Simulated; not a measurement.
System: CsI.

Input file:

```
crystal:
  lattice:
    - [0.0173776116, 4.0288723277, 3.9907196839]
    - [3.943819658, 0.0518204282, 3.9562768672]
    - [3.9519812778, 4.0025911309, 0.0436588084]
  atoms:
    - { symbol: Cs, position: [0.0197345446, 0.0029179931, -0.0121111436] }
    - { symbol: I, position: [0.4802654554, 0.4970820069, 0.5121111436] }
basis:
  ecutwfc: 420
kpoints:
  mp_grid: { grid: [6, 6, 6] }
hamiltonian:
  xc: pbesol
scf:
  occupations: { method: gaussian, width: 0.02 }
output:
  forces: true
  stress: true
  eigenvalues: true
  write_density: true
  write_potential: true
  elf: true
  volumetric_format: npy
```

Command:

```sh
dft run input.yaml --threads 1 --pin off --max-ram 1331MiB --backend cpu --events-out ev --progress --plain --runs-dir out
```

Below, planes, directions and counts refer to the conventional cell (a = 5.56 Å, b = 5.57 Å, c = 5.59 Å, α = 89.82°, β = 60.61°, γ = 60.26°).

Space group P1; a structure from a database of computed crystals, not necessarily the ambient phase; changed on purpose from its base cell (all atoms moved at random, cell strained at random).

Level of theory: DFT PBEsol, scalar-relativistic, plane waves, PAW.

Q: What can the converged valence pseudo-density and electron localisation function tell about the bonding?

A: Cs–I (3.77 Å): the density is about 0.08 e/Å³ at the midpoint; the ELF peaks at about 0.75 in the valence shell of I, 1.3 Å from its nucleus, and drops to about 0.05 between the two atoms; a largely ionic contact.
Cs–I (3.93 Å): ρ is about 0.06 e/Å³ halfway; the ELF peaks at about 0.80 in the valence shell of I, 1.3 Å from its nucleus, and drops to about 0.05 between the two atoms: an ionic contact with no shared pair.
Cs–I (4.06 Å): ρ is about 0.05 e/Å³ halfway; the ELF peaks at about 0.80 in the valence shell of I, 1.4 Å from its nucleus, and drops to about 0.05 between the two atoms (a largely ionic contact).
Cs–I (4.13 Å): ρ at the midpoint is about 0.04 e/Å³; the ELF peaks at about 0.80 in the valence shell of I, 1.3 Å from its nucleus, and drops to about 0.05 between the two atoms (an ionic contact with no shared pair).

Q: Does the calculation make it a metal, or give it a gap?

A: It is gapped, with a Kohn–Sham gap of 3.7 eV at the computed k-points (the band edges may lie off the mesh, which would make the gap smaller).

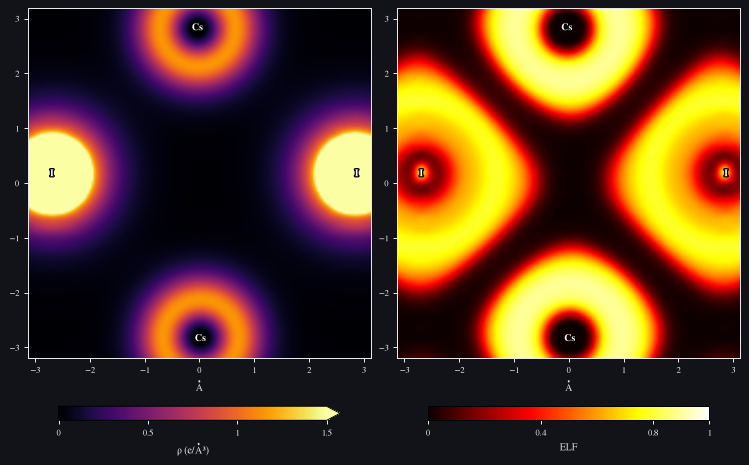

Computed valence pseudo-density and electron localisation function on the (011̄) plane of the conventional cell, in this order. 

The density is the valence pseudo-density of a PAW calculation; it isn't the true density close to the nuclei.

Timing: the PBEsol single point behind this (2 atoms in its input) took 54 s on one thread (processor not recorded). The program was a development build.
